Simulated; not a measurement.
## Single-point calculation of Ti$_{3}$Sb

The run: single-point calculation of Ti$_{3}$Sb (I4/mcm, 16 atoms in the cell). Method and program: DFT, revPBE, plane waves, PAW, no spin polarisation.

The structure derives from a Materials Project entry.

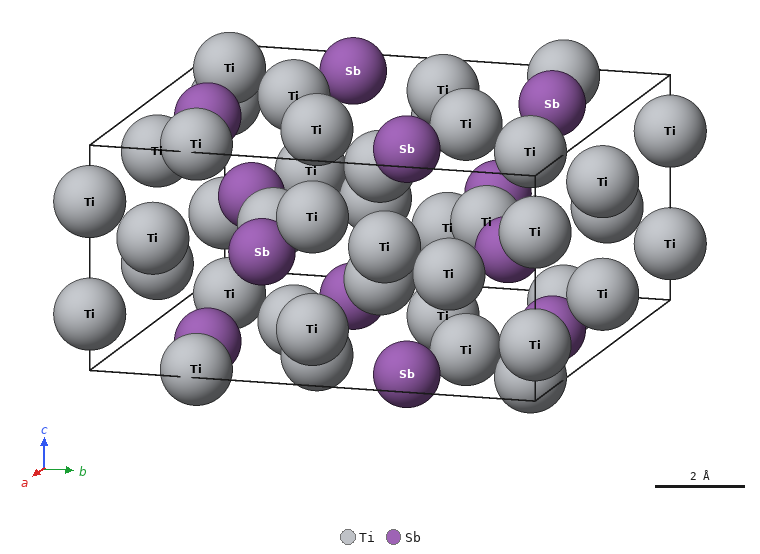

The structure as given in the input (spheres-only view of the cell 2 times as large as that of the calculation, set on its symmetry axes, seen slightly off an axis).

Input
```yaml
crystal:
  lattice:
    - [-5.2872879329, 5.2872879329, 2.6270877016]
    - [5.2872879329, -5.2872879329, 2.6270877016]
    - [5.2872879329, 5.2872879329, -2.6270877016]
  atoms:
    - { symbol: Ti, position: [0.0760061119, 0.2164693184, 0.2924754303] }
    - { symbol: Ti, position: [0.2164693184, 0.9239938881, 0.1404632064] }
    - { symbol: Ti, position: [0.7835306816, 0.0760061119, 0.8595367936] }
    - { symbol: Ti, position: [0.5760061119, 0.2835306816, 0.8595367936] }
    - { symbol: Ti, position: [0.75, 0.75, 0.0] }
    - { symbol: Ti, position: [0.2835306816, 0.4239938881, 0.7075245697] }
    - { symbol: Ti, position: [0.9239938881, 0.7835306816, 0.7075245697] }
    - { symbol: Ti, position: [0.25, 0.25, 0.0] }
    - { symbol: Ti, position: [0.7164693184, 0.5760061119, 0.2924754303] }
    - { symbol: Ti, position: [0.4239938881, 0.7164693184, 0.1404632064] }
    - { symbol: Ti, position: [0.75, 0.25, 0.5] }
    - { symbol: Ti, position: [0.25, 0.75, 0.5] }
    - { symbol: Sb, position: [0.3374429862, 0.1625570138, 0.5] }
    - { symbol: Sb, position: [0.8374429862, 0.3374429862, 0.1748859724] }
    - { symbol: Sb, position: [0.6625570138, 0.8374429862, 0.5] }
    - { symbol: Sb, position: [0.1625570138, 0.6625570138, 0.8251140276] }
basis:
  ecutwfc: "550 eV"
  ecutrho_ratio: 12
kpoints:
  mp_grid: { grid: [8, 8, 8] }
hamiltonian:
  xc: revpbe
scf:
  occupations: { method: gaussian, width: 0.1 }
output:
  forces: true
  eigenvalues: true
  stress: true
```

Machine: 4 threads of Intel Xeon (Granite Rapids), 192 GiB of memory available, shared host.

Launch command:
```bash
dft run input.yaml --threads 4 --pin off --max-ram 10240MiB --backend cpu --events-out ev --progress --plain --runs-dir out
```

What the program printed
```
Engine: dft, x86_64-unknown-linux-gnu
Pseudopotentials: kind: paw
Pseudopotential: Ti, paw, valence charge 12, recommended cutoff 420 eV (normal), Ti.paw
Pseudopotential: Sb, paw, valence charge 15, recommended cutoff 420 eV (normal), Sb.paw
Functional definition: revPBE
  parameter kappa = 1.245
  parameter beta = 0.06672455060314922
  exchange = pbe_x(kappa = kappa, mu = beta*pi^2/3)
  correlation = pbe_c(beta = beta)
Crystal: 16 atoms, lattice volume = 293.765 Å³
Basis set: ecut = 550 eV, 8595 PW (Γ), exchange–correlation on 216×216×216 points (8 copies of the dense FFT grid, shifted against one another)
Bands: 123, of which v1, the nominal top of the filled ones, is band 102 counted from 1 (101 counted from 0)
Symmetry: 16 space group operations
Space group: I4/mcm (ITA 140), of the structure as read, at distance tolerance 6.6e-5 Å
k-points: 59 of 512
Non-local potential: Ti, projectors of the file, l = 0: 3, l = 1: 2, l = 2: 3, l = 3: 1
Non-local potential: Sb, projectors of the file, l = 0: 2, l = 1: 2, l = 2: 2, l = 3: 2
PAW form: soft (Blöchl's): semilocal exchange-correlation on the pseudo side does not see the compensation charge
PAW frozen core: Ti, regenerated for the run's functional, and the local potential with it (the file was generated under x = pbe(κ = 0.804, μ = 0.2195149727645171), c = pbe(β = 0.06672455060314922))
PAW frozen core: Sb, regenerated for the run's functional, and the local potential with it (the file was generated under x = pbe(κ = 0.804, μ = 0.2195149727645171), c = pbe(β = 0.06672455060314922))
PAW one-centre angular grid: Ti, 590 points (default); XC on 64 Gauss nodes
PAW one-centre angular grid: Sb, 590 points (default); XC on 64 Gauss nodes
Initial density: superposition of atomic densities (neutral atoms: chi_scale 0, normalization atom), corrected by the library's trained network
Initial wavefunctions: pseudopotential atomic-orbital guess
Functional: x = revpbe(κ = 1.245, μ = 0.2195149727645171), c = pbe(β = 0.06672455060314922)
SCF iter   1: F=—  HF=-56001.268254 eV  |F-HF|=—  |Δ(HF+E_count)|=         —  Δρ=1.19e-2  dr2=1.88e0  ethr=1.77e-3  ⟨swp⟩=7.4  Hψ=31612  notcnv=0
preconditioner: auto → Kerker (q_TF=auto, 2.567 Å⁻¹)  [metal: Δε(μ)=0.004 eV  Ē_g=4.107 eV  σ=0.100 eV  W_gap=0.02  n_scr=86 (ndim 8)  ℏωp=17.9 eV  f_vac=0.000  D(μ)=17.10/eV (n_scr^D=174)]
SCF iter   2: F=—  HF=-56001.207826 eV  |F-HF|=—  |Δ(HF+E_count)|=   6.04e-2  Δρ=4.32e-3  dr2=2.27e-1  ethr=9.21e-4  ⟨swp⟩=1.6  Hψ=8514  notcnv=0  defer=138
SCF iter   3: F=—  HF=-56001.201662 eV  |F-HF|=—  |Δ(HF+E_count)|=   6.16e-3  Δρ=1.19e-3  dr2=2.52e-3  ethr=1.11e-4  ⟨swp⟩=1.9  Hψ=6981  notcnv=0  defer=138
SCF iter   4: F=—  HF=-56001.202114 eV  |F-HF|=—  |Δ(HF+E_count)|=   4.52e-4  Δρ=3.00e-4  dr2=3.91e-4  ethr=1.24e-6  ⟨swp⟩=2.0  Hψ=12224  notcnv=0  defer=138
SCF iter   5: F=—  HF=-56001.202062 eV  |F-HF|=—  |Δ(HF+E_count)|=   5.14e-5  Δρ=9.08e-5  dr2=3.41e-5  ethr=1.92e-7  ⟨swp⟩=2.0  Hψ=8086  notcnv=0  defer=138
SCF iter   6: F=—  HF=-56001.202022 eV  |F-HF|=—  |Δ(HF+E_count)|=   3.98e-5  Δρ=3.08e-5  dr2=3.18e-6  ethr=1.67e-8  ⟨swp⟩=2.0  Hψ=8961  notcnv=0  defer=230
SCF iter   7: F=—  HF=-56001.202022 eV  |F-HF|=—  |Δ(HF+E_count)|=   3.98e-7  Δρ=1.01e-5  dr2=3.03e-7  ethr=1.56e-9  ⟨swp⟩=2.0  Hψ=11921  notcnv=0  defer=230
SCF iter   8: F=-56001.202022 eV  HF=-56001.202022 eV  |F-HF|=2.60e-8  |Δ(HF+E_count)|=   2.50e-8  Δρ=2.95e-6  dr2=3.88e-8  ethr=4.90e-11  ⟨swp⟩=12.3  Hψ=30381  notcnv=0
SCF 1 converged in 8 iterations: F = -56001.202022 eV  dr2 = 3.88e-8
  greatest PAW one-centre occupation: 0.999 electrons in one spin orbital (limit 2), on the Ti atom at site 7 (counted from 0), in its partial waves of l = 0
```

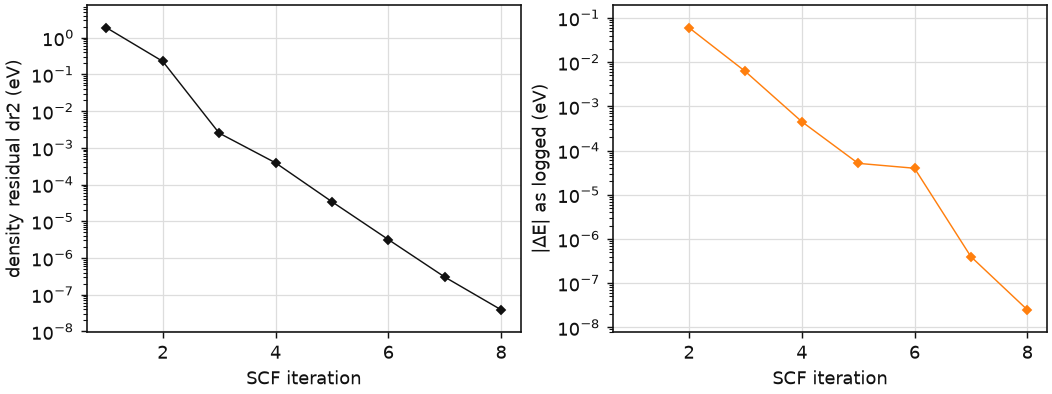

Convergence of the self-consistent field: density residual dr2 and size of the energy change against the SCF iteration. The residual falls at every step.

```
SCF converged after 8 iterations
Free energy (F): -56001.202022 eV
Harris-Foulkes:  -56001.202022 eV  (|F-HF|=2.60e-8)
Internal energy: -56001.104518 eV  (E = F + TS)
E sigma→0 (E₀):  -56001.153270 eV
Entropy (-TS):   -0.097504 eV (-6.094 meV/atom)
Fermi energy:    13.931975 eV
--- Per-component energies (eV) ---
  E_band       = -2243.284518
  E_kinetic    = 4111.285791
  E_local      = -14985.305530  (includes V_loc(G=0)·N_el)
  E_nonlocal   = 1552.532987
  E_hartree    = 6492.918331
  E_xc         = -1731.685132
  E_vxc        = -1856.969746  (∫ρ·V_xc dr)
  E_paw        = -30949.782218  (= ΣΔE_a)
  E_vpaw       = -4050.658203  (= ΣTr[D̂ρ^β])
  E_aug_tail   = -0.000015  (compensation charges beyond the density's cutoff)
  E_ewald      = -20490.587548
  E_core_change = -0.481184  (= ΣΔE_core)
  E_smearing   = -0.097504  (= −TS)
  E_closure    = -0.000000  (closes the sum)
  Σ components = -56001.202022   (vs F -56001.202022, Δ=0.00e0)
--- Forces (eV/Å), atoms counted from 1 ---
  atom   1  Ti     0.02438956     0.01174795     0.00000000
  atom   2  Ti    -0.01174795     0.02438956    -0.00000000
  atom   3  Ti     0.01174795    -0.02438956     0.00000000
  atom   4  Ti    -0.02438956     0.01174795    -0.00000000
  atom   5  Ti    -0.00000000     0.00000000    -0.00000000
  atom   6  Ti    -0.01174795    -0.02438956     0.00000000
  atom   7  Ti    -0.02438956    -0.01174795     0.00000000
  atom   8  Ti     0.00000000     0.00000000     0.00000000
  atom   9  Ti     0.01174795     0.02438956    -0.00000000
  atom  10  Ti     0.02438956    -0.01174795     0.00000000
  atom  11  Ti    -0.00000000    -0.00000000    -0.00000000
  atom  12  Ti     0.00000000     0.00000000     0.00000000
  atom  13  Sb     0.01485214    -0.01485214     0.00000000
  atom  14  Sb    -0.01485214    -0.01485214    -0.00000000
  atom  15  Sb    -0.01485214     0.01485214    -0.00000000
  atom  16  Sb     0.01485214     0.01485214     0.00000000
  max |Σ_I F_I| component: 1.39e-17 eV/Å
--- Stress (GPa, compression-positive) ---
        2.079868      -0.000000       0.000000
       -0.000000       2.079868      -0.000000
        0.000000      -0.000000       2.073304
  P = ⅓ Tr σ = 2.0777 GPa (20.777 kbar)
--- Band table (eV; the first three rows and the last of 59) ---
  k-point 0: bands = ["-42.9560", "-42.9378", "-42.9378", "-42.9271", "-42.9228", "-42.9173", "-42.9173", "-42.9121", "-42.8712", "-42.7465", "-42.2306", "-42.1095", "-19.3960", "-19.2785", "-19.2785", "-19.2628", "-19.2612", "-19.2612", "-19.2599", "-19.2531", "-19.2367", "-19.2367", "-19.2365", "-19.2131", "-19.1907", "-19.1907", "-19.1820", "-19.1658", "-19.1626", "-19.1424", "-19.1424", "-19.1243", "-19.1111", "-19.1111", "-19.0677", "-19.0677", "-19.0625", "-19.0624", "-19.0408", "-19.0408", "-19.0339", "-18.6933", "-18.5300", "-18.3837", "-18.3837", "-18.3593", "-18.3593", "-17.9964", "-14.9123", "-14.9103", "-14.9103", "-14.9077", "-14.9009", "-14.9009", "-14.8938", "-14.8936", "-14.8915", "-14.8915", "-14.8897", "-14.8864", "-14.8859", "-14.8856", "-14.8851", "-14.8830", "-14.8830", "-14.8800", "-14.8800", "-14.8743", "2.9000", "3.9346", "4.5496", "4.5496", "8.8497", "9.3915", "9.3915", "10.0276", "10.2233", "10.2233", "10.3204", "10.4183", "10.5103", "10.6635", "11.5163", "11.5163", "12.0413", "12.0413", "12.0442", "12.3984", "12.5015", "12.8157", "12.8384", "13.1308", "13.1366", "13.1366", "13.2028", "13.4104", "13.4584", "13.4584", "13.4761", "13.5246", "13.5246", "13.5844", "13.9714", "13.9714", "14.1576", "14.3267", "14.8935", "14.9043", "14.9043", "15.1249", "15.1966", "15.3038", "15.4670", "15.4670", "15.4864", "15.4864", "15.5786", "15.6849", "15.8733", "15.9951", "16.0542", "16.0742", "16.0742"]
  k-point 1: bands = ["-42.9555", "-42.9385", "-42.9374", "-42.9277", "-42.9226", "-42.9173", "-42.9170", "-42.9121", "-42.8712", "-42.7465", "-42.2306", "-42.1095", "-19.3960", "-19.2837", "-19.2816", "-19.2648", "-19.2618", "-19.2612", "-19.2537", "-19.2507", "-19.2365", "-19.2360", "-19.2357", "-19.2139", "-19.1941", "-19.1896", "-19.1867", "-19.1661", "-19.1651", "-19.1446", "-19.1414", "-19.1209", "-19.1061", "-19.1051", "-19.0681", "-19.0674", "-19.0628", "-19.0616", "-19.0422", "-19.0402", "-19.0326", "-18.6949", "-18.5300", "-18.3850", "-18.3833", "-18.3593", "-18.3592", "-17.9964", "-14.9123", "-14.9102", "-14.9102", "-14.9078", "-14.9026", "-14.9009", "-14.8938", "-14.8935", "-14.8915", "-14.8915", "-14.8886", "-14.8866", "-14.8862", "-14.8856", "-14.8845", "-14.8829", "-14.8824", "-14.8803", "-14.8800", "-14.8743", "2.9306", "3.8877", "4.5505", "4.5512", "8.8739", "9.3410", "9.3818", "10.0511", "10.1181", "10.2215", "10.2681", "10.4910", "10.6489", "10.6865", "11.5263", "11.5303", "12.0058", "12.0358", "12.0862", "12.4290", "12.4958", "12.8118", "12.8232", "13.0265", "13.1435", "13.1505", "13.3080", "13.4088", "13.4271", "13.4581", "13.4809", "13.5335", "13.5749", "13.6186", "13.9617", "13.9799", "14.1359", "14.3368", "14.7751", "14.9085", "14.9731", "15.1117", "15.1548", "15.3068", "15.4285", "15.4355", "15.4765", "15.5093", "15.5745", "15.6660", "15.8204", "15.8496", "15.9950", "16.0322", "16.1649"]
  k-point 2: bands = ["-42.9542", "-42.9403", "-42.9365", "-42.9293", "-42.9222", "-42.9174", "-42.9163", "-42.9121", "-42.8712", "-42.7465", "-42.2306", "-42.1095", "-19.3958", "-19.2941", "-19.2883", "-19.2641", "-19.2622", "-19.2600", "-19.2471", "-19.2467", "-19.2361", "-19.2345", "-19.2332", "-19.2160", "-19.2014", "-19.1952", "-19.1869", "-19.1702", "-19.1668", "-19.1504", "-19.1373", "-19.1205", "-19.0946", "-19.0888", "-19.0696", "-19.0666", "-19.0632", "-19.0602", "-19.0447", "-19.0390", "-19.0304", "-18.6990", "-18.5300", "-18.3884", "-18.3824", "-18.3593", "-18.3591", "-17.9964", "-14.9121", "-14.9100", "-14.9099", "-14.9081", "-14.9055", "-14.9009", "-14.8937", "-14.8935", "-14.8916", "-14.8915", "-14.8875", "-14.8869", "-14.8866", "-14.8856", "-14.8826", "-14.8826", "-14.8813", "-14.8811", "-14.8801", "-14.8745", "3.0185", "3.7614", "4.5522", "4.5551", "8.9423", "9.2399", "9.3511", "9.9789", "10.0791", "10.1395", "10.2170", "10.7014", "10.7559", "10.8826", "11.5259", "11.5341", "11.9010", "12.0537", "12.2237", "12.4643", "12.4822", "12.7702", "12.7959", "12.9106", "13.1691", "13.1756", "13.3710", "13.4229", "13.4318", "13.4478", "13.5224", "13.5556", "13.6858", "13.7083", "13.9379", "13.9976", "14.0795", "14.3174", "14.6506", "14.9124", "14.9957", "15.0364", "15.0706", "15.3124", "15.3544", "15.3614", "15.4689", "15.5188", "15.5447", "15.6170", "15.6597", "15.6642", "15.9895", "16.0928", "16.1230"]
  k-point 58: bands = ["-42.9461", "-42.9406", "-42.9406", "-42.9370", "-42.9214", "-42.9146", "-42.9146", "-42.9134", "-42.8711", "-42.7465", "-42.2305", "-42.1095", "-19.3979", "-19.3082", "-19.2906", "-19.2906", "-19.2781", "-19.2670", "-19.2670", "-19.2326", "-19.2326", "-19.2273", "-19.2249", "-19.2221", "-19.2033", "-19.2033", "-19.1827", "-19.1573", "-19.1470", "-19.1470", "-19.1352", "-19.1099", "-19.0735", "-19.0718", "-19.0718", "-19.0714", "-19.0714", "-19.0484", "-19.0401", "-19.0401", "-19.0243", "-18.7172", "-18.5300", "-18.3901", "-18.3901", "-18.3589", "-18.3589", "-17.9964", "-14.9129", "-14.9111", "-14.9103", "-14.9103", "-14.9058", "-14.9057", "-14.8934", "-14.8934", "-14.8925", "-14.8910", "-14.8903", "-14.8861", "-14.8861", "-14.8859", "-14.8799", "-14.8799", "-14.8783", "-14.8781", "-14.8773", "-14.8773", "3.5163", "3.5163", "4.0109", "4.7047", "8.1930", "9.7148", "9.8639", "9.8639", "10.1741", "10.2264", "10.5404", "10.5404", "10.7461", "11.1623", "11.5948", "11.6587", "11.6587", "12.2896", "12.2896", "12.4143", "12.4800", "12.8071", "12.8071", "12.8437", "13.0686", "13.2686", "13.2760", "13.3041", "13.3041", "13.3268", "13.5823", "13.9059", "13.9402", "13.9438", "13.9438", "14.3073", "14.3410", "14.3410", "14.3564", "14.4480", "14.4480", "14.7229", "15.1618", "15.1847", "15.2081", "15.2674", "15.2674", "15.2931", "15.2996", "15.2996", "15.6404", "15.9118", "16.0418", "16.2129", "16.2129"]
```

Results in brief

```csv
quantity,value
outcome,converged
space group (tolerance 0.01 Å),I4/mcm (140)
electrons treated,204
free energy,−56001.2020 eV
Fermi energy,13.932 eV
gap on the k-point mesh,none (metallic)
pressure,2.08 GPa
largest force (length of the vector),0.027 eV/Å
wall time,26 s (CPU time 1.7 min)
peak memory,3.7 GiB
```

Remarks

Settings noted for this run: hamiltonian.xc set to revpbe (from pbe); basis.ecutrho_ratio set to 12; basis.ecutwfc set to 550 eV (from 420).
